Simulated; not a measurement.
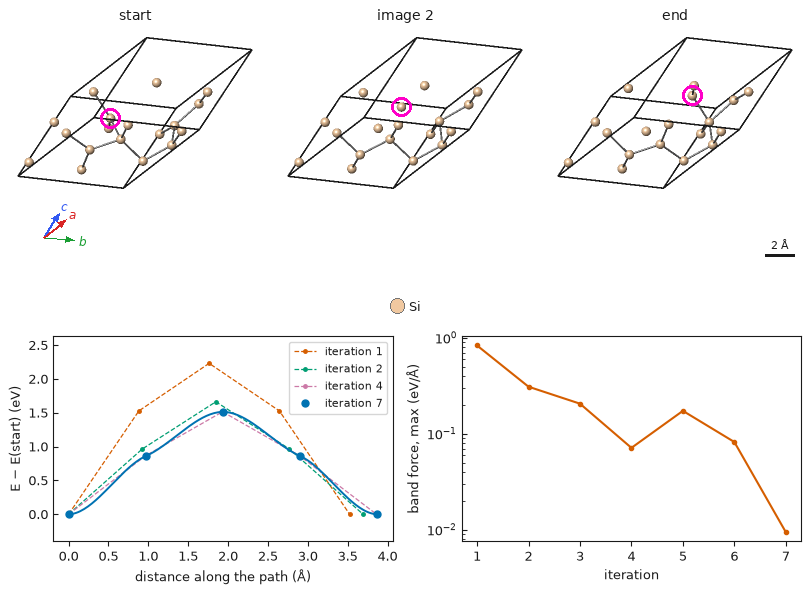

A search for the minimum-energy path of a defect cell of composition Si (cell charge +2) (15 atoms in the cell) by the nudged elastic band. Images are numbered from 0 (start) to 4 (end). The plot follows the band through its iterations. A ball-and-stick model of the reduced simulation cell (origin moved), seen from a free direction. The moving atom is ringed, with any periodic copies. Lengths and directions refer to the drawn axes. Bonds to atoms that aren't drawn are left out.

Method: DFT PBE, scalar-relativistic, plane waves, PAW. Settings: plane-wave cutoff 420 eV; k-point mesh 2 × 2 × 2; Gaussian smearing 0.02 eV; 3 movable images; climbing image.

Question: How did the profile develop, and is the result final?

Answer: The run is converged, with reservations. The band converged in 7 iterations. The largest component of the band force went from 0.83 to 0.0094 eV/Å. The climbing image converged on the top of the path. Its curvatures weren't checked. The first iteration put the highest image at 2.23 eV. The two ends have the same energy, and the highest point, image 2, lies 1.51 eV above the start.

Limits of the set-up: the k-point mesh is coarse for a cell with partly filled bands; the periodic images lie only 7.7 Å apart, so the values are limited by the cell's size; the cell is charged, on a uniform background, and energies carry no finite-size correction.

Run time: the PBE path search behind this (15 atoms in its input) took 95 s on 8 threads of Intel Xeon at 2.5 GHz (Skylake/Cascade Lake), with a peak memory of 1.5 GiB. Command: `dft run input.yaml --threads 8 --pin off --max-ram 20480MiB --backend cpu --events-out ev --progress --plain --runs-dir out`. The host was shared, so the time is rough. The program was a development build.
